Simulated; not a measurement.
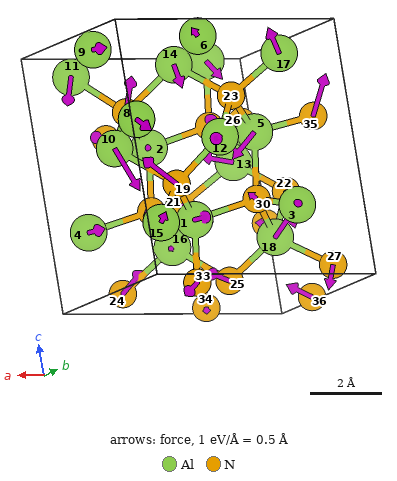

Starting geometry of a crystal of AlN (set up in P1) with the computed forces as purple arrows. A ball-and-stick model of the cell of the calculation, seen from a free direction.

Level of theory: DFT PBE, scalar-relativistic, plane waves, PAW. Set-up: plane-wave cutoff 420 eV; k-point mesh 2 × 2 × 2; occupations gaussian; smearing width 0.02 eV; mesh shifted by (0.5, 0.5, 0.5); no spin polarisation; atoms relaxed in a fixed cell; force threshold 0.03 eV/Å; at most 25 steps.

### Is this structure relaxed? If not, where do the atoms go?

It isn't relaxed: the largest force vector, on an N atom, is 3.30 eV/Å. The atoms end up moving mostly along the starting forces (cosine between the two patterns 0.89). The atom that moves furthest is an N atom (0.15 Å along [2 0 1]). Largest moves by element: N 0.15 Å, Al 0.10 Å. The cell stays as it was. Some distances before and after: Al–N 2.081 → 1.903 Å, Al–N 1.753 → 1.901 Å, Al–N 2.060 → 1.914 Å, Al–N 1.775 → 1.913 Å. Bond angles that change, for instance: N–Al–N 119.2° → 110.7°, Al–N–Al 115.8° → 108.2°, N–Al–N 115.3° → 108.2°. The space group (tolerance 0.01 Å) goes from P1 (No. 1) to P6_3mc (No. 186). Over 2 accepted moves (3 points after the start) the energy falls by 58.4 meV per atom. Largest force component: 3.1 eV/Å at the start, 0.025 eV/Å at the end. 1 step only repeated the SCF at the same geometry.

Run time: the PBE relaxation behind this (36 atoms in its input) took 25 s of wall time on 8 threads of Arm Neoverse N1, with a peak memory of 1 GiB. Launch command: `dft run input.yaml --threads 8 --pin off --max-ram 16384MiB --backend cpu --events-out ev --progress --plain --runs-dir out`. The host was shared with other jobs. The program was a development build.
